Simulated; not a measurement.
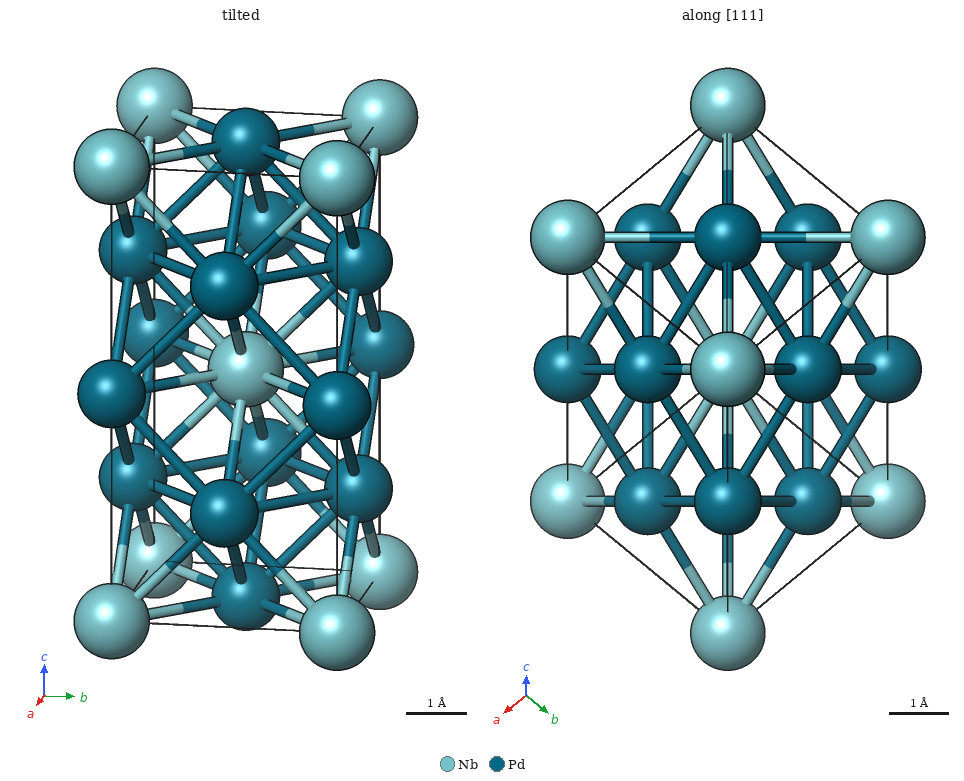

This ball-and-stick model is shown slightly off an axis and along [111]. The box is the conventional unit cell; atoms on or close to its faces, edges and corners are drawn wherever they repeat.

Summary of the structure:

Chemical formula NbPd3. It belongs to space group I4/mmm (No. 139) and has a body-centred tetragonal lattice. The cell comprises 2 formula units: 2 Nb, 6 Pd. Nb is surrounded by twelve Pd in a cuboctahedral arrangement at about 2.7 Å. The neighbours of Pd are eight Pd and four Nb in a cuboctahedral arrangement (about 2.8 Å to Pd, 2.8 Å to Nb). The bonds build a three-dimensional framework.

The model was built from a structure as deposited in the Crystallography Open Database. Earlier steps of the study may have refined or changed the cell and positions. The program was used for an electronic-structure calculation on it.

Cost: the PBE+U single point behind this (4 atoms in its input) needed 15 s of wall time on one thread (processor not recorded). The command was `dft run input.yaml --threads 1 --pin off --max-ram 1331MiB --backend cpu --events-out ev --progress --plain --runs-dir out`. The program was a development build.
